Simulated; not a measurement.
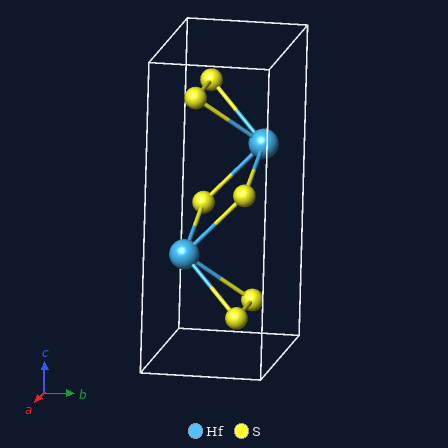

System: HfS₃, space group P2_1/m (No. 11). The picture shows the conventional cell.

Starting cell:
```
Hf S
1.0
     5.03894    0.00000    0.01776
     0.00000    3.56800    0.00000
    -1.15211    0.00000    9.00592
Hf S
2 6
Direct
  0.28388 0.75000 0.65263
  0.71612 0.25000 0.34737
  0.88567 0.75000 0.17656
  0.11433 0.25000 0.82344
  0.23816 0.25000 0.44667
  0.76184 0.75000 0.55333
  0.52946 0.25000 0.82375
  0.47054 0.75000 0.17625
```

One of the inputs:
```
crystal:
  lattice:
    - [5.1340115123, 0.0, 0.0]
    - [0.0, 3.59888445, 0.0]
    - [-1.205881944, 0.0, 9.0894540011]
  atoms:
    - { symbol: Hf, position: [0.28558485, 0.75, 0.65135954] }
    - { symbol: Hf, position: [0.71441515, 0.25, 0.34864046] }
    - { symbol: S, position: [0.87572904, 0.75, 0.17818478] }
    - { symbol: S, position: [0.12427096, 0.25, 0.82181522] }
    - { symbol: S, position: [0.23770236, 0.25, 0.44809899] }
    - { symbol: S, position: [0.76229764, 0.75, 0.55190101] }
    - { symbol: S, position: [0.52715722, 0.25, 0.82195145] }
    - { symbol: S, position: [0.47284278, 0.75, 0.17804855] }
basis:
  ecutwfc: 420
kpoints:
  mp_grid: { grid: [6, 8, 4] }
hamiltonian:
  xc: pbesol
scf:
  occupations: { method: gaussian, width: 0.02 }
output:
  forces: true
  stress: true
  eigenvalues: true
relax:
  adjacent_minimum: "off"
  f_tol: 0.005
  max_steps: 80
  cell: { stress_tol: 0.05 }
```

Command:
```bash
dft run input.yaml --threads 2 --pin off --max-ram 5120MiB --backend cpu --events-out ev --progress --plain --runs-dir out
```

Method: third-order Birch-Murnaghan fit to density functional energies at scaled volumes of the given relaxed cell, shape and atoms relaxed at each volume; energies count from the fitted minimum; plane waves with PAW datasets, Γ-centred k mesh. Level: PBEsol, no spin polarisation.

```json
{"setting": "wave cutoff", "value": "420 eV"}
{"setting": "k mesh", "value": "6×8×4"}
{"setting": "occupations", "value": "Gaussian"}
{"setting": "smearing width", "value": "0.02 eV"}
```

What does the calculation give for the energy above the minimum against volume? The volume takes the values 19.034, 19.641, 20.249, 20.856, 21.464 Å³/atom.

A third-order Birch–Murnaghan fit gives V0 = 20.25 Å³/atom, B0 = 20.6 GPa. The energy above the minimum is 7.4 meV/atom at volume 19.034 Å³/atom and 2.7 meV/atom at 21.464 Å³/atom; the lowest computed point is at volume 20.249 Å³/atom (0.0 meV/atom), and no other minimum shows among the points.

| volume (Å³/atom) | energy above the minimum (meV/atom) |
| --- | --- |
| 19.034 | 7.4 |
| 19.641 | 1.5 |
| 20.249 | 0.0 |
| 20.856 | 0.9 |
| 21.464 | 2.7 |

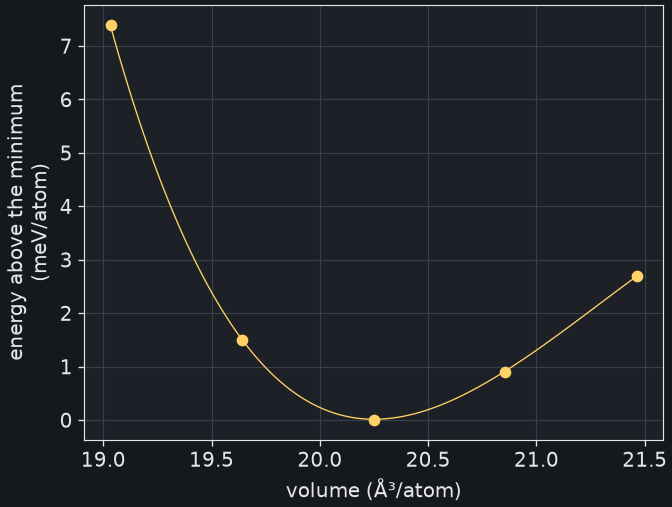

Caveats: pressure derivative unusual.

Time and hardware: 4 of the runs behind this (PBEsol fixed-volume relaxation; inputs of 8 atoms) needed 1.7 to 1.8 min of wall time each, on 2 threads of Intel Xeon Platinum 8488C (Sapphire Rapids). The hosts were shared, so the times are rough. The program was a development build.
